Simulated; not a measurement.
**Single-point calculation of Al$_{24}$O$_{35}$F (part 2 of 2)**

The same run, continued: Al$_{24}$O$_{35}$F (defect cell, 60 atoms in the cell); DFT PBE, scalar-relativistic, plane waves, PAW, spin-polarised; cutoff 420 eV, 2×2×1 k-mesh, Gaussian smearing of 0.05 eV, collinear spins. The structure derives from a Materials Project entry.

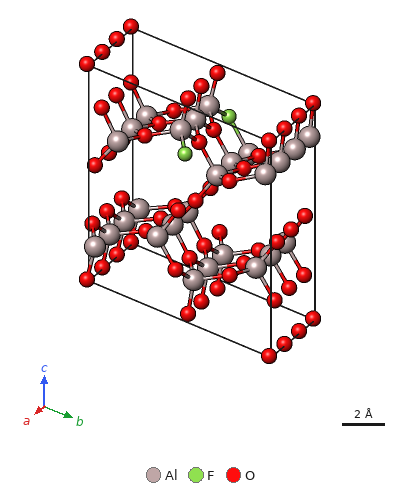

*The input geometry (ball-and-stick view of the cell of the calculation, seen slightly off an axis). An atom can appear more than once, as a periodic image.*

What the program printed, continued:
```
  k-point 1 ↑: bands = ["-22.0637", "-15.8048", "-15.7838", "-15.6570", "-15.6405", "-15.5252", "-15.3870", "-15.2883", "-15.2792", "-15.2785", "-15.2217", "-15.1198", "-15.0819", "-15.0668", "-15.0544", "-14.9714", "-14.9124", "-14.8966", "-14.8710", "-14.8484", "-14.8425", "-14.8265", "-14.6843", "-14.6814", "-13.5963", "-13.5551", "-13.4502", "-13.3499", "-13.3124", "-13.2799", "-13.2539", "-13.2244", "-13.2162", "-13.1936", "-13.1637", "-13.1483", "-4.7209", "-4.6154", "-3.4807", "-3.4436",
      "-3.3917", "-3.3357", "-3.2870", "-3.2537", "-3.1735", "-3.1214", "-3.0871", "-3.0040", "-2.9872", "-2.9322", "-2.8635", "-2.8273", "-2.7425", "-2.6823", "-2.5966", "-2.4865", "-2.4162", "-2.1777", "-2.1382", "-2.1361", "-2.1069", "-2.0158", "-1.7724", "-1.7523", "-1.5623", "-1.4745", "-1.4169", "-1.3808", "-1.3586", "-1.2896", "-1.2471", "-1.2116", "-1.1107", "-1.0576", "-0.9900", "-0.9867", "-0.9727", "-0.9691", "-0.9260", "-0.9162",
      "-0.9053", "-0.8994", "-0.8911", "-0.7005", "-0.6011", "-0.5939", "-0.5699", "-0.5110", "-0.4913", "-0.4377", "-0.3712", "-0.3387", "-0.3305", "-0.3149", "-0.2809", "-0.2459", "-0.2203", "-0.1474", "-0.0952", "-0.0667", "0.0595", "0.4379", "0.5008", "0.5358", "0.5576", "0.5679", "0.6131", "0.6722", "0.7126", "0.7150", "0.7488", "0.7647", "0.8255", "0.8716", "0.9034", "0.9411", "0.9481", "0.9733", "0.9769", "1.0101",
      "1.5007", "1.6565", "1.7403", "1.7571", "1.8060", "1.8270", "1.8513", "1.9285", "1.9410", "1.9707", "1.9974", "2.1040", "2.1568", "2.2240", "2.2325", "2.2379", "2.2909", "2.3571", "2.4318", "2.4394", "2.6895", "2.8042", "2.8844", "2.9276", "6.8852", "7.2066", "7.9533", "8.0333", "8.7603", "8.8481", "8.9866", "9.1378", "9.3902", "9.4372", "9.5144", "9.5199", "9.7463", "9.8771", "9.9516", "10.0046",
      "10.0568", "10.1203", "10.1778", "10.2313", "10.3221", "10.4630", "10.5987"]
  k-point 2 ↑: bands = ["-22.0637", "-15.8219", "-15.7476", "-15.6414", "-15.6263", "-15.5440", "-15.4129", "-15.3152", "-15.3135", "-15.2605", "-15.2319", "-15.1054", "-15.0697", "-15.0435", "-15.0393", "-14.9651", "-14.9148", "-14.9100", "-14.8910", "-14.8873", "-14.8753", "-14.7969", "-14.6580", "-14.6476", "-13.5961", "-13.5483", "-13.4710", "-13.3277", "-13.3074", "-13.2763", "-13.2687", "-13.2492", "-13.2191", "-13.1926", "-13.1557", "-13.1335", "-4.7521", "-4.6208", "-3.5722", "-3.5192",
      "-3.5102", "-3.4499", "-3.3112", "-3.2952", "-3.1766", "-3.1609", "-3.1338", "-3.1071", "-2.9634", "-2.9189", "-2.8742", "-2.8274", "-2.7464", "-2.6216", "-2.4752", "-2.3028", "-2.1428", "-2.0837", "-2.0052", "-1.7577", "-1.7348", "-1.6894", "-1.6581", "-1.6229", "-1.5394", "-1.4675", "-1.4434", "-1.4183", "-1.3977", "-1.3920", "-1.3379", "-1.2454", "-1.1868", "-1.1798", "-1.1350", "-1.1335", "-1.1207", "-1.0361", "-1.0136", "-0.9685",
      "-0.9323", "-0.9085", "-0.8892", "-0.8678", "-0.8265", "-0.6669", "-0.6137", "-0.5526", "-0.5433", "-0.4205", "-0.4089", "-0.3995", "-0.3493", "-0.3199", "-0.2766", "-0.2334", "-0.2204", "-0.1959", "-0.1399", "0.2150", "0.2997", "0.4237", "0.4438", "0.4975", "0.5345", "0.5600", "0.6213", "0.6255", "0.6622", "0.7256", "0.7375", "0.7448", "0.7583", "0.7698", "0.7900", "0.8264", "0.8540", "0.9680", "1.1915", "1.2471",
      "1.4150", "1.4928", "1.5351", "1.7068", "1.7477", "1.9231", "1.9551", "2.0845", "2.1401", "2.2055", "2.2336", "2.2511", "2.2761", "2.2793", "2.2913", "2.3369", "2.4057", "2.4347", "2.4507", "2.4721", "2.5017", "2.5210", "2.5422", "2.5811", "6.9531", "7.2369", "8.2176", "8.4497", "8.7258", "8.8077", "9.1536", "9.2011", "9.3123", "9.5131", "9.5763", "9.6526", "9.7515", "9.7801", "9.8619", "9.9504",
      "9.9731", "10.0056", "10.0129", "10.0470", "10.1854", "10.2152", "10.5859"]
  k-point 3 ↓: bands = ["-22.0637", "-15.7927", "-15.6905", "-15.6454", "-15.5964", "-15.5844", "-15.5073", "-15.4270", "-15.4188", "-15.1837", "-15.1785", "-15.0938", "-15.0651", "-14.9649", "-14.9266", "-14.9145", "-14.9057", "-14.8996", "-14.8954", "-14.8792", "-14.8719", "-14.8598", "-14.7147", "-14.7048", "-13.5929", "-13.5472", "-13.4684", "-13.3256", "-13.2989", "-13.2872", "-13.2682", "-13.2475", "-13.2250", "-13.1939", "-13.1557", "-13.1337", "-4.7654", "-4.6303", "-3.7355", "-3.5923",
      "-3.5081", "-3.4443", "-3.3420", "-3.2592", "-3.2336", "-3.1571", "-3.0325", "-2.9530", "-2.9166", "-2.8598", "-2.7930", "-2.7902", "-2.7190", "-2.5373", "-2.4370", "-2.2025", "-2.0753", "-1.9202", "-1.8778", "-1.8508", "-1.8395", "-1.7755", "-1.7609", "-1.6567", "-1.6427", "-1.6180", "-1.5906", "-1.5471", "-1.4819", "-1.4469", "-1.3884", "-1.3514", "-1.2807", "-1.1866", "-1.1724", "-1.0102", "-1.0046", "-0.9667", "-0.9286", "-0.9080",
      "-0.8845", "-0.8533", "-0.8196", "-0.8103", "-0.7410", "-0.6680", "-0.6498", "-0.6372", "-0.6103", "-0.4564", "-0.4324", "-0.3952", "-0.3667", "-0.3427", "-0.3275", "-0.2712", "-0.2344", "-0.1345", "-0.0725", "0.1175", "0.1789", "0.3301", "0.3809", "0.4722", "0.5222", "0.5817", "0.6040", "0.6424", "0.6736", "0.7174", "0.7391", "0.7839", "0.8463", "0.8836", "0.9091", "0.9123", "0.9838", "0.9886", "1.1409", "1.1673",
      "1.4002", "1.5542", "1.6922", "1.7104", "1.7602", "1.9260", "1.9692", "2.0440", "2.0650", "2.1390", "2.2293", "2.2486", "2.2620", "2.2919", "2.3146", "2.3216", "2.3556", "2.4043", "2.4522", "2.4716", "2.4956", "2.5258", "2.5512", "2.5824", "7.1906", "7.4701", "8.1791", "8.2912", "8.4997", "8.5363", "8.8562", "8.9057", "9.3877", "9.6552", "9.6946", "9.7974", "9.8981", "9.9222", "9.9487", "10.0055",
      "10.1190", "10.1451", "10.2094", "10.2255", "10.2723", "10.3223", "10.3473"]
--- Löwdin populations: 60 sites ---
  site symbol       q [e]    m [muB]
     0     Al      1.6237     0.0000
     1     Al      1.6420     0.0000
     2     Al      1.6437     0.0000
     3     Al      1.6309     0.0000
     4     Al      1.6307     0.0000
     5     Al      1.6454     0.0000
     6     Al      1.6232     0.0000
     7     Al      1.6241     0.0000
     8     Al      1.6242     0.0000
     9     Al      1.6274     0.0000
    10     Al      1.6267     0.0000
    11     Al      1.6282     0.0000
    12     Al      1.6349     0.0000
    13     Al      1.6497     0.0000
    14     Al      1.6401     0.0000
    15     Al      1.6331     0.0000
    16     Al      1.6329     0.0000
    17     Al      1.6416     0.0000
    18     Al      1.6235     0.0000
    19     Al      1.6269     0.0000
    20     Al      1.6281     0.0000
    21     Al      1.6244     0.0000
    22     Al      1.6239     0.0000
    23     Al      1.6261     0.0000
    24      F      7.4204     0.0000
    25      O      6.8450     0.0000
    26      O      6.8453     0.0000
    27      O      6.8474     0.0000
    28      O      6.8473     0.0000
    29      O      6.8448     0.0000
    30      O      6.8840     0.0000
    31      O      6.8814     0.0000
    32      O      6.8800     0.0000
    33      O      6.8842     0.0000
    34      O      6.8845     0.0000
    35      O      6.8798     0.0000
    36      O      6.8464     0.0000
    37      O      6.8468     0.0000
    38      O      6.8460     0.0000
    39      O      6.8463     0.0000
    40      O      6.8461     0.0000
    41      O      6.8468     0.0000
    42      O      6.8450     0.0000
    43      O      6.8437     0.0000
    44      O      6.8443     0.0000
    45      O      6.8448     0.0000
    46      O      6.8454     0.0000
    47      O      6.8442     0.0000
    48      O      6.8449     0.0000
    49      O      6.8468     0.0000
    50      O      6.8464     0.0000
    51      O      6.8459     0.0000
    52      O      6.8461     0.0000
    53      O      6.8462     0.0000
    54      O      6.8792     0.0000
    55      O      6.8842     0.0000
    56      O      6.8837     0.0000
    57      O      6.8849     0.0000
    58      O      6.8852     0.0000
    59      O      6.8839     0.0000
  spilling = 0.008226 (of n_electrons = 289.000000)
--- Band densities, each state counted as filled ---
  window                                       electrons  max residual (eV)  cut levels
  e_range: [-0.25, 0.25]             0.500000 + 0.500000             1.6e-6           0
  e_range: [-1.2, 0]                 0.500000 + 0.500000             1.1e-6           0
  e_range: [0, 1.2]                  2.000000 + 2.000000             1.3e-4           0
```

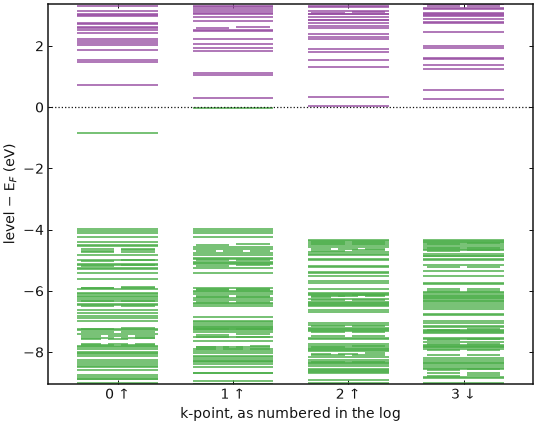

*Kohn–Sham levels near the Fermi level (dotted) at the few k-points that the log prints; levels within 0.02 eV of each other stand side by side.*

The system is metallic on the full mesh.

This output came from the following input.

Input:
```yaml
crystal:
  lattice:
    - [0.0, 0.0, 9.359586]
    - [-9.227554, 0.0, -3.119862]
    - [4.613777, -9.563279, 0.0]
  atoms:
    - { symbol: Al, position: [0.0499341759, 0.649994172, 0.6556390068] }
    - { symbol: Al, position: [0.5417840135, 0.1278333052, 0.6704151222] }
    - { symbol: Al, position: [0.8764114423, 0.1301101717, 0.6722181861] }
    - { symbol: Al, position: [0.378958377, 0.6350746066, 0.6658106409] }
    - { symbol: Al, position: [0.7107778196, 0.6349441344, 0.6657096941] }
    - { symbol: Al, position: [0.2099736888, 0.1276758998, 0.6712429278] }
    - { symbol: Al, position: [0.9551735149, 0.3659301281, 0.3277392446] }
    - { symbol: Al, position: [0.455574573, 0.8651149278, 0.3315681055] }
    - { symbol: Al, position: [0.7882537, 0.8667148281, 0.3328217653] }
    - { symbol: Al, position: [0.2899568238, 0.3695637077, 0.3270677798] }
    - { symbol: Al, position: [0.6229998878, 0.3694548048, 0.3270203742] }
    - { symbol: Al, position: [0.1217793889, 0.8654960603, 0.3327404436] }
    - { symbol: Al, position: [0.9879481156, 0.9663842937, 0.8370466056] }
    - { symbol: Al, position: [0.4865633814, 0.4601412823, 0.824395638] }
    - { symbol: Al, position: [0.8061554846, 0.4576247574, 0.8303820734] }
    - { symbol: Al, position: [0.3228882456, 0.9669448769, 0.8376513195] }
    - { symbol: Al, position: [0.6544173239, 0.9636278065, 0.8349311187] }
    - { symbol: Al, position: [0.1650484393, 0.457195076, 0.82983035] }
    - { symbol: Al, position: [0.678863411, 0.0376421981, 0.1737212914] }
    - { symbol: Al, position: [0.178944963, 0.5380608867, 0.168780296] }
    - { symbol: Al, position: [0.5123717906, 0.5365941812, 0.1648489864] }
    - { symbol: Al, position: [0.0125892821, 0.037362756, 0.174573602] }
    - { symbol: Al, position: [0.3461865469, 0.0386130029, 0.1755650788] }
    - { symbol: Al, position: [0.8464533906, 0.5388153963, 0.1691781314] }
    - { symbol: F, position: [1.0100471856, 0.5309194794, 0.7801702184] }
    - { symbol: O, position: [0.5109751391, 1.0330667352, 0.788869862] }
    - { symbol: O, position: [0.8443451001, 1.0337617457, 0.7892949182] }
    - { symbol: O, position: [0.3443623696, 0.5273705853, 0.7751481588] }
    - { symbol: O, position: [0.6736101855, 0.5273464796, 0.7751227625] }
    - { symbol: O, position: [0.1775976939, 1.0331992136, 0.7901674724] }
    - { symbol: O, position: [-0.0036972535, -0.0112704228, 0.0023964993] }
    - { symbol: O, position: [0.4990368631, 0.496736845, -0.0059986289] }
    - { symbol: O, position: [0.8405581951, 0.5064485309, -6.9505e-06] }
    - { symbol: O, position: [0.3304477755, -0.0079065014, 0.0037927169] }
    - { symbol: O, position: [0.664105581, -0.0072304264, 0.0023816438] }
    - { symbol: O, position: [0.1632574065, 0.5039229846, -0.0008670054] }
    - { symbol: O, position: [0.7506504154, 0.2541962524, 0.2786352173] }
    - { symbol: O, position: [0.2510562273, 0.7525326305, 0.2794075805] }
    - { symbol: O, position: [0.58416418, 0.7515002282, 0.2771489085] }
    - { symbol: O, position: [0.0852987363, 0.254106611, 0.2781037072] }
    - { symbol: O, position: [0.4184027864, 0.2552704609, 0.2802852474] }
    - { symbol: O, position: [0.9170743867, 0.7532889652, 0.2802479756] }
    - { symbol: O, position: [0.91682364, 0.751427504, 0.7166980835] }
    - { symbol: O, position: [0.4143902325, 0.2437863093, 0.7158706725] }
    - { symbol: O, position: [0.7480171939, 0.2464210874, 0.7185003681] }
    - { symbol: O, position: [0.2505226061, 0.7516729847, 0.7177103053] }
    - { symbol: O, position: [0.5832010586, 0.7499137278, 0.7175703664] }
    - { symbol: O, position: [0.0825530388, 0.2457957624, 0.7176732109] }
    - { symbol: O, position: [-0.0087011584, 0.4744723516, 0.2201501355] }
    - { symbol: O, position: [0.4924039985, -0.0228359644, 0.2272249487] }
    - { symbol: O, position: [0.8256392175, -0.022040089, 0.2275840671] }
    - { symbol: O, position: [0.3239375991, 0.4709667862, 0.2136370322] }
    - { symbol: O, position: [0.6567832891, 0.4707446056, 0.2135104689] }
    - { symbol: O, position: [0.1595839629, -0.0215691706, 0.2292796424] }
    - { symbol: O, position: [-0.0031853783, 0.489760946, 0.5012092994] }
    - { symbol: O, position: [0.4975012731, -0.0110000909, 0.5035341005] }
    - { symbol: O, position: [0.829902936, -0.0077728749, 0.5046554245] }
    - { symbol: O, position: [0.333348709, 0.5066507512, 0.4953817837] }
    - { symbol: O, position: [0.6705230182, 0.5065461113, 0.495294592] }
    - { symbol: O, position: [0.1610752187, -0.0160902714, 0.5060513996] }
magnetization:
  spin_polarized: true
basis:
  ecutwfc: 420
  fft_grid_basis: typed
kpoints:
  mp_grid: { grid: [2, 2, 1] }
hamiltonian:
  xc: pbe
  pseudopotentials: { kind: paw }
scf:
  occupations: { method: gaussian, width: 0.05 }
  n_extra_bands: 22
output:
  forces: true
  stress: false
  eigenvalues: true
  bader: false
  write_density: false
  volumetric_format: npy
  populations: true
  band_densities:
    - { e_range: [-0.25, 0.25] }
    - { e_range: [-1.2, 0.0] }
    - { e_range: [0.0, 1.2] }
  dos:
    e_range: [-30, 8]
    de: 0.02
    method: { smearing: { sigma: 0.03, scheme: gaussian } }
    projected: { site_lists: { Al: [Al], F: [F], O: [O] } }
checkpoint:
  read: start.run
  write: ck
  compress: false
  write_wavefunctions: false
  write_every: 100000
```

Launched with:
```bash
dft run input.yaml --threads 4 --pin off --max-ram 10240MiB --backend cpu --events-out ev --progress --plain --runs-dir out
```

Results in brief:

```json
{"quantity": "outcome", "value": "converged"}
{"quantity": "electrons treated", "value": "289"}
{"quantity": "free energy", "value": "−33650.2462 eV"}
{"quantity": "Fermi energy", "value": "6.919 eV"}
{"quantity": "gap on the k-point mesh", "value": "none (metallic)"}
{"quantity": "net moment of the cell", "value": "0.00 μB"}
{"quantity": "integrated absolute moment", "value": "0.00 μB"}
{"quantity": "largest force (length of the vector)", "value": "0.037 eV/Å"}
{"quantity": "hardware", "value": "4 threads of Arm Neoverse V1, 24 GiB of memory available, shared host"}
{"quantity": "wall time", "value": "33 s (CPU time 2.2 min)"}
{"quantity": "peak memory", "value": "3.1 GiB"}
```

Remarks:

Warnings of the run: the state was not tested for a lower one. The k-point mesh is coarse for a cell of this size, so the results may not be converged.
